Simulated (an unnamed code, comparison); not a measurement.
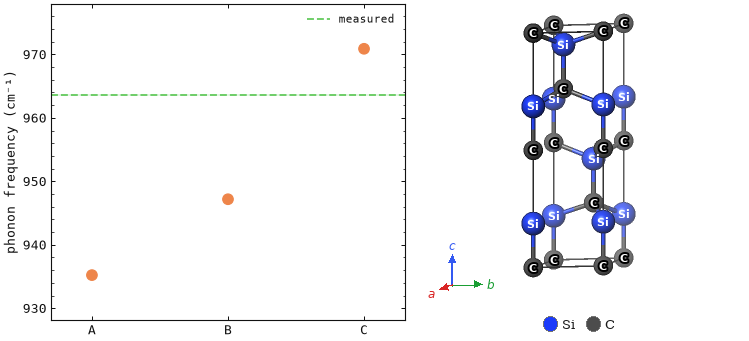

Plotted: longitudinal (LO) partner of zone-centre mode A1 no. 3: LO level 3 of that symmetry counted upwards, wave vector along the dipole (c) by several levels of theory beside the measured value for SiC (4H), space group P6_3mc (No. 186). The labels are replaced by letters. In alphabetical order the cases are: PBE; PBEsol; r2SCAN. The cell is drawn beside the plot.

Cell as given: a = 3.076 Å, b = 3.076 Å, c = 10.071 Å, α = 90.00°, β = 90.00°, γ = 120.00°; 8 atoms.

Method: density functional and related methods for the ideal system with static nuclei, beside a published experiment (unnamed code).

The measurement: mid-infrared spectroscopic ellipsometry; bare semi-insulating substrate.

### Which letter stands for which level of theory?

A: PBE (935.2 cm⁻¹); B: PBEsol (947.2 cm⁻¹); C: r2SCAN (970.9 cm⁻¹).

Keep in mind: about the measurement: model-fit value from a separate bare substrate; parallel TO given as 788 cm-1 without uncertainty; about the measurement and the calculation: same quantity: the main polar LO mode along c is the uppermost A1 LO level, as the LO levels are counted upwards and the strong TO is A1 no. 2; semi-insulating, so no plasmon coupling is expected; runs made as convergence tests (coarser mesh, lower cutoff, thinner slab) are left out here.

Notes kept with the whole set of runs made for this paper; some concern runs or levels that aren't shown here:
- Warning in the output of PBE, cutoff lowered to 240 eV gamma on 12×12×4: Warning: basis.ecutwfc = 240 eV is below the records' recommended 420 eV, and the density's cutoff is lower with it unless basis.ecutrho_ratio is high enough to keep the records' density cutoff: compare with a run at a higher cutoff
- The levels marked 'coarse k mesh' or 'cutoff lowered' are unconverged on purpose, to show what the saving costs.
- The runs used are flagged as follows: the cutoff lies below the one recommended for the datasets (PBE, cutoff lowered to 240 eV gamma on 12×12×4).

Wall time of the runs, where recorded: r2SCAN cell relaxation (8 atoms), 11 s on 4 threads; PBE cell relaxation (3 runs, 8 atoms), 8.1 to 39 s each on 1 to 2 threads; PBEsol cell relaxation (8 atoms), 23 s on 2 threads; r2SCAN phonon run, 2.8 min on 4 threads; PBE phonon run (3 runs), 2.9 to 25 min each on 1 to 2 threads; PBEsol phonon run, 30 min on 2 threads. They ran on various Arm Neoverse and Intel Xeon processors. The times give a sense of scale, and aren't a controlled comparison. The hosts were shared, and the unnamed code was a development build.
